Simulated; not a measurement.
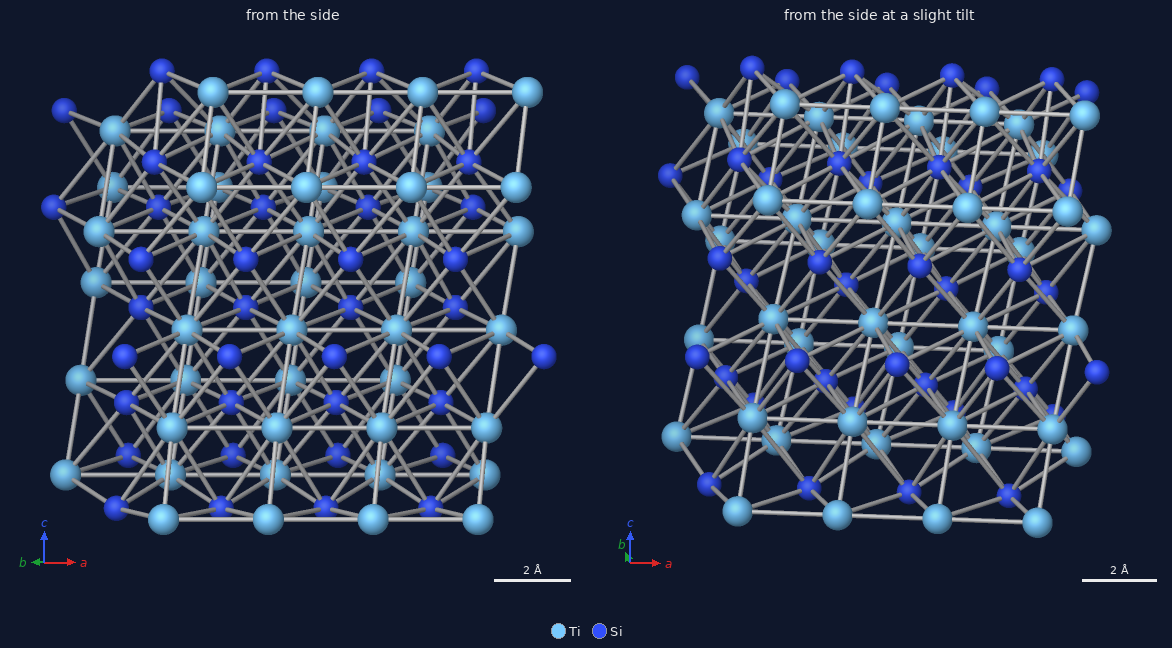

A ball-and-stick picture of a periodic slab, seen from the side and from the side at a slight tilt. The surface normal points up in side views; the vacuum is left out. 2×1 cells are drawn in the plane, with atoms at the edges repeated.

The cell holds 20 Ti, 20 Si. The slab was cut from bulk TiSi (Cmmm).

Name the terminations.

The top face ends in Si, the bottom face in Si and Ti. The faces differ, so the slab can carry a dipole.

How thick is it?

About 12 Å from the lowest to the highest atom.

Along which plane was the crystal cut?

(1 1 1).

Setup: DFT PBE, scalar-relativistic, plane waves, PAW; a kinetic-energy cutoff of 420 eV, a 7×5×1 k-point grid, Gaussian smearing of 0.1 eV, no spin polarisation.

Predict the work functions of both surfaces.

4.22 eV at the top and 3.65 eV at the bottom.

Starting structure: a structure as deposited in the Crystallography Open Database, from which, or from its relaxed cell, a slab was cut. The atoms were relaxed in a fixed cell with DFT PBE, scalar-relativistic, plane waves, PAW.

Timing: the PBE relaxation behind this (40 atoms in its input) took 13 min (wall time) on 4 threads of Intel Xeon 6975P-C (Granite Rapids), with a peak memory of 6.3 GiB. The host was shared, so the time is rough. The program was a development build.
